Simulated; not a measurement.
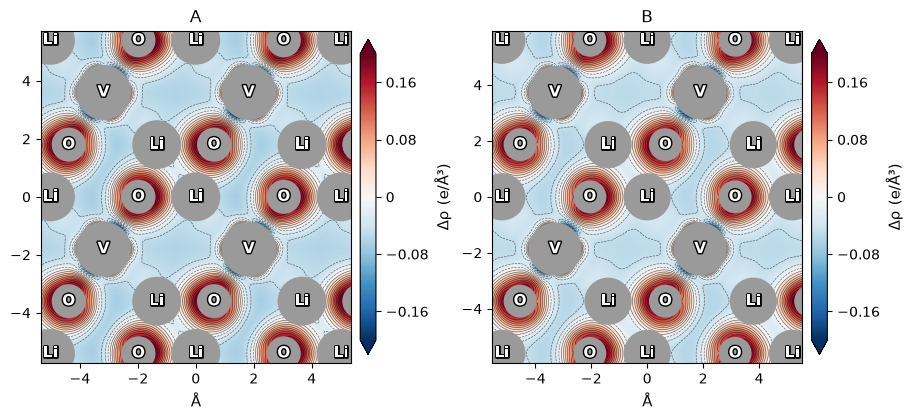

Li$_{2}$VO$_{2}$: deformation density on the (110) plane of the conventional cell at two volumes, with the same fractional coordinates and one colour scale. Grey discs cover the cores. Panel A has 90 % of the volume of panel B.

Space group P-3m1; spin-polarised. The cell comes from a database of computed structures, not from a measurement.

All numbers below come from an electronic-structure code, DFT r2SCAN, scalar-relativistic, plane waves, PAW.

**What changes between the database cell and the scaled one?**

The pressure is −7.4 GPa in B and 6.3 GPa in A.
- Bader charges in B: Li +0.88, V +1.41 and O −1.58 e; in A: Li +0.87, V +1.40 and O −1.57 e.
- The rearranged charge is 0.24 e an atom in B and 0.23 e in A.
- The net moment is 3.00 μB a cell in B and 3.00 μB in A.

Of two timed runs behind this (inputs of 5 atoms), the shorter needed 82 s of wall time and the longer 1.9 min, on 2 threads of AMD EPYC (Zen 3). The hosts were shared with other jobs. The program was a development build.
